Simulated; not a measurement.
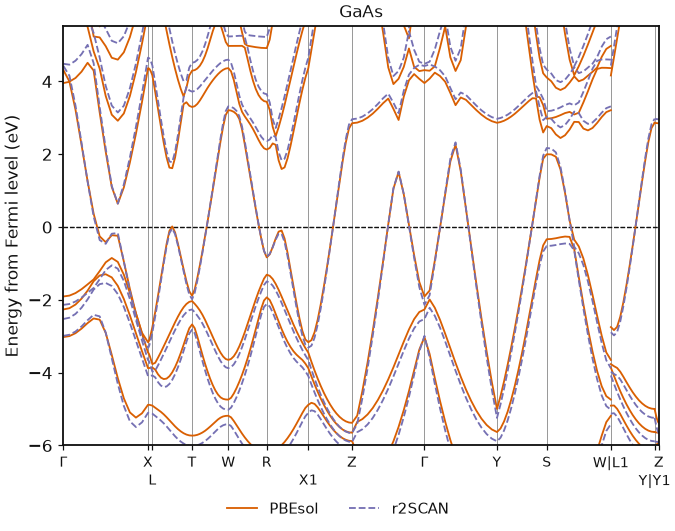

Band structures of GaAs, space group Imm2, 2 atoms in the primitive cell (a = 3.91 Å, b = 3.91 Å, c = 3.91 Å, α = 101.29°, β = 95.33°, γ = 135.34°), by two methods on the same cell. Each is counted from its own Fermi level.

Question: What changes from one method to the other?

Answer: Both give a metal. Levels within 1 eV of the Fermi level in either run differ by 0.07 eV on average and by 0.21 eV at most (between Γ and X). Filled levels 1 to 5 eV under it lie 0.18 eV higher on average in PBEsol than in r2SCAN.

Settings. PBEsol: built-in PAW, no spin polarisation, no spin-orbit coupling, 10×10×10 k mesh, 420 eV cutoff, Fermi-Dirac smearing of 0.05 eV. r2SCAN: built-in PAW, no spin polarisation, no spin-orbit coupling, 10×10×10 k mesh, 500 eV cutoff, Fermi-Dirac smearing of 0.05 eV.

In reduced coordinates of the cell that was run, X is (0.33, 0.33, −0.33), L is (0.301, 0.358, −0.301), T is (0, 0.5, 0), W is (0.25, 0.25, 0.25), R is (0.5, 0, 0), X1 is (0.67, −0.33, 0.33), Z is (0.5, −0.5, 0.5), Y is (−0.472, 0.472, 0.472), S is (0, 0, 0.5), L1 is (−0.301, 0.642, 0.301) and Y1 is (0.472, −0.472, 0.528). Bands are joined in order of energy. The cell is at −3 GPa in r2SCAN and −4 GPa in PBEsol. Spin-orbit coupling is left out, which matters for As. The PAW data sets were made with another functional. The k mesh is thin for a metal, so its Fermi level is uncertain. The usual form of GaAs is zincblende.

Wall time of the runs with 2 atoms in the input: r2SCAN band structure, 11 s on 2 threads of Intel Xeon 6975P-C (Granite Rapids); PBEsol band structure, 12 s on 2 threads of Arm Neoverse V1. Launch command: `dft run input.yaml --threads 2 --pin off --max-ram 5632MiB --backend cpu --events-out ev --progress --plain --runs-dir out`. The times give a sense of scale, and aren't a controlled comparison. The hosts were shared, and the program was a development build.
